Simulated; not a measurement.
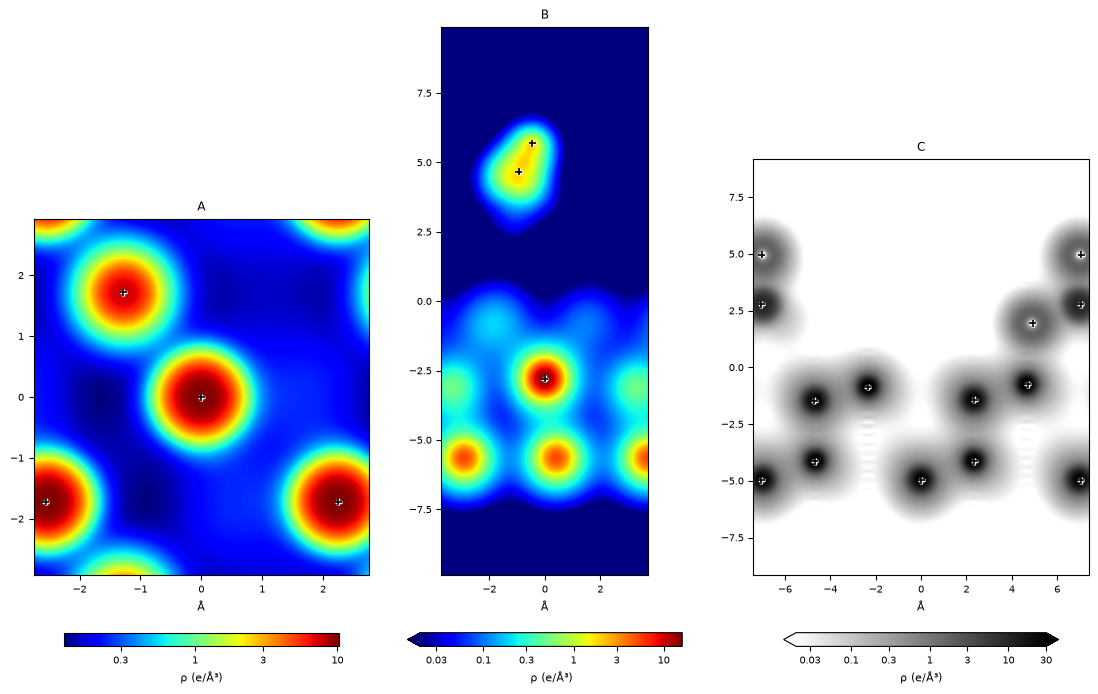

The valence electron density of 3 systems, each on a plane through atoms (crosses mark nuclei in the plane).

Level of theory: DFT PBE, scalar-relativistic, plane waves, PAW.

System 1: TiGa₈As₈Cl₄ (slab), the (110) plane of the calculation cell, a cut from vacuum to vacuum. Computed without spin polarisation.

System 2: Sn₁₂H₄C₂O (slab), the (010) plane of the calculation cell, a cut from vacuum to vacuum. 

System 3: Ti₂O, the (110) plane of the conventional cell. Space group P-3m1; computed without spin polarisation.

Match each panel to its system.

Panel A is system 3, Ti₂O: the plane holds Ti and O. Ti–O (2.14 Å): ρ at the midpoint is about 0.42 e/Å³. Panel B is system 2, Sn₁₂H₄C₂O: the plane holds Sn, C and H. C–H (1.12 Å): ρ is about 1.9 e/Å³ halfway. Panel C is system 1, TiGa₈As₈Cl₄: the plane holds As, Ga, Ti and Cl. Ti–Cl (2.20 Å): ρ is about 0.7 e/Å³ halfway.

Cost: 3 timed runs behind this (inputs of 3 to 21 atoms) took 23 s to 5.3 min of wall time each, on 1 to 4 threads of various AMD EPYC and Intel Xeon processors. The hosts were shared with other jobs. The program was a development build.
